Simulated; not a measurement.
Consider TbSb.

Input file:

```
crystal:
  lattice:
    - [0.0, 3.085, 3.085]
    - [3.085, 0.0, 3.085]
    - [3.085, 3.085, 0.0]
  atoms:
    - { symbol: Tb, position: [0.5, 0.5, 0.5], spin: 6.0 }
    - { symbol: Sb, position: [0.0, 0.0, 0.0] }
hamiltonian:
  xc: pbesol
  pseudopotentials: { kind: paw }
magnetization:
  spin_polarized: true
kpoints:
  mp_grid: { grid: [8, 8, 8] }
scf:
  occupations: { method: fermi_dirac, width: 0.05 }
output:
  forces: true
  stress: true
  eigenvalues: true
  write_density: true
  write_potential: true
  elf: true
  volumetric_format: npy
```

Launched as:

```sh
dft run input.yaml --threads 2 --pin off --max-ram 5632MiB --backend cpu --events-out ev --progress --plain --runs-dir out
```

Below, planes, directions and counts refer to the conventional cell (a = 6.17 Å, b = 6.17 Å, c = 6.17 Å, α = 90.00°, β = 90.00°, γ = 90.00°).

Space group Fm-3m; the SCF solution may not be the lowest one; no Hubbard U on the f states and no spin–orbit coupling; the program warned that an open shell was started evenly filled; spin-polarised.

Level of theory: Kohn-Sham DFT of a periodic cell, PBEsol, built-in PAW.

> What will maps of the valence pseudo-density, electron localisation function and spin density show?

Tb–Sb (3.08 Å): the density is about 0.23 e/Å³ at the midpoint; the ELF peaks at about 0.60 in the valence shell of Sb, 1.3 Å from its nucleus, and drops to about 0.20 between the two atoms (no shared electron pair shows on this line).
The largest spin moments sit on Tb: +5.9 μB (×4) in one cell of 8 atoms: parallel main moments, as the calculation's own cell holds one site of this kind. The cell of the calculation (2 atoms) carries 5.9 μB of net spin moment.

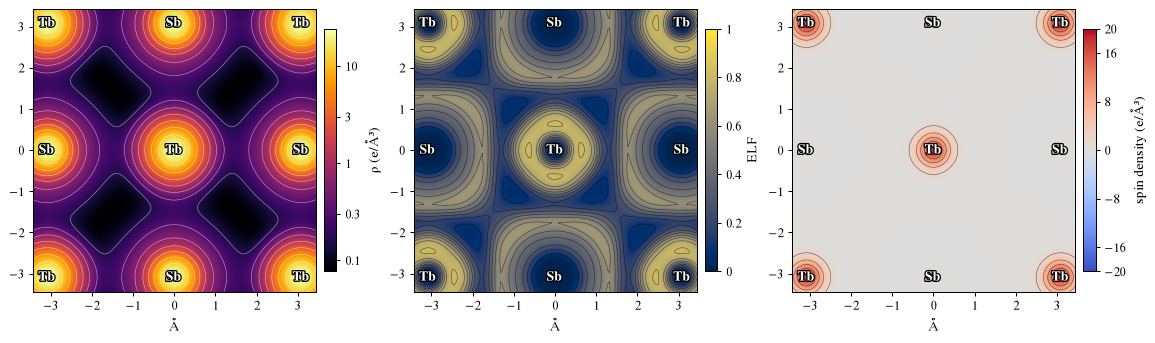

Computed valence pseudo-density, electron localisation function and spin density on the (010) plane of the conventional cell, in this order. 

Core electrons are frozen (PAW), and the valence fields are smoothed inside the atomic spheres.

The PBEsol single point behind this (2 atoms in its input) needed 9.9 s of wall time on 2 threads of AMD EPYC 7R43 (Zen 3), with a peak memory of 0.45 GiB. The host was shared with other jobs. The program was a development build.
